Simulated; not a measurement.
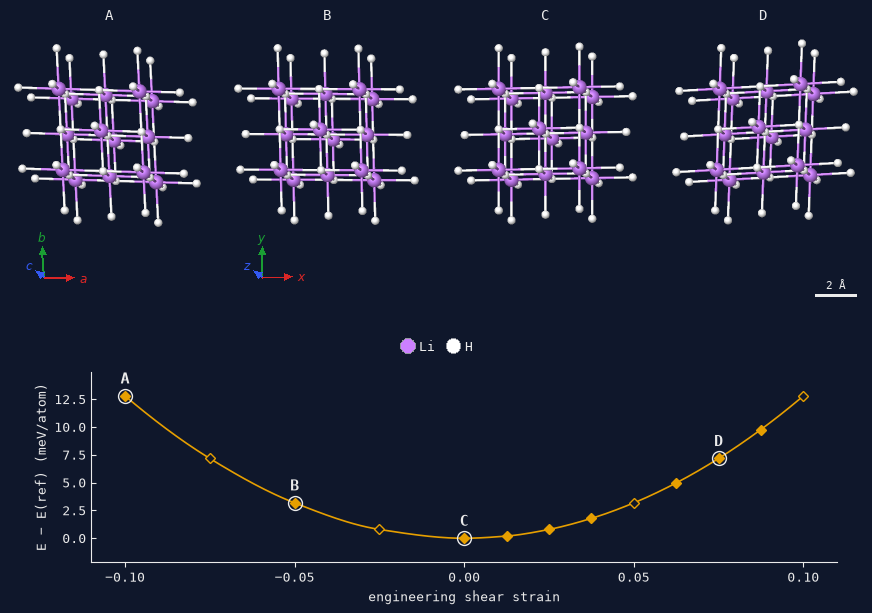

A crystal of LiH (Fm-3m): the cell is strained in shear in the xy plane, with the atoms kept at their fractional coordinates. x, y and z are the Cartesian axes of the input. The lettered frames are marked on the plot. Hollow markers are points alike by symmetry, not computed again. A ball-and-stick model of the conventional cell (4 times the calculation's cell), seen along the c axis, with a slight tilt. Lengths and directions refer to the drawn axes.

Level of theory: DFT r2SCAN, scalar-relativistic, plane waves, PAW. Set-up: plane-wave cutoff 500 eV; k-point mesh 10 × 10 × 10; occupations gaussian; smearing width 0.05 eV; no spin polarisation. Energies (free energies at the smearing named) are counted from the cell as listed in its source, which wasn't relaxed.

### Read off the main features of the energy profile.

The lowest computed point lies at the strain 0.00 (0.0 meV/atom). At the ends of the scan the energy is 12.8 meV/atom (−0.10) and 12.8 meV/atom (0.10). The unrelaxed reference is under a pressure of −1.5 GPa. The distortion takes the space group from Fm-3m to Immm. At the strain −0.10 the cell of the drawing goes a 4.065 → 4.070 Å, b 4.065 → 4.070 Å, γ 90.0° → 95.7°.

The computed points:

| engineering shear strain | E − E(ref) (meV/atom) |
| --- | --- |
| −0.1000 | 12.8 |
| −0.0750 | 7.2 |
| −0.0500 | 3.2 |
| −0.0250 | 0.8 |
| 0.0000 | 0.0 |
| 0.0125 | 0.2 |
| 0.0250 | 0.8 |
| 0.0375 | 1.8 |
| 0.0500 | 3.2 |
| 0.0625 | 5.0 |
| 0.0750 | 7.2 |
| 0.0875 | 9.8 |
| 0.1000 | 12.8 |

Points that are alike by symmetry were computed once.

Run times: 9 of the runs behind this (r2SCAN single point; inputs of 2 atoms) took 1.5 to 4 s of wall time each (median 3.2 s), on one thread of Arm Neoverse V1. Launch command: `dft run input.yaml --threads 1 --pin off --max-ram 2560MiB --backend cpu --events-out ev --progress --plain --runs-dir out`. The hosts were shared, and the program was a development build.
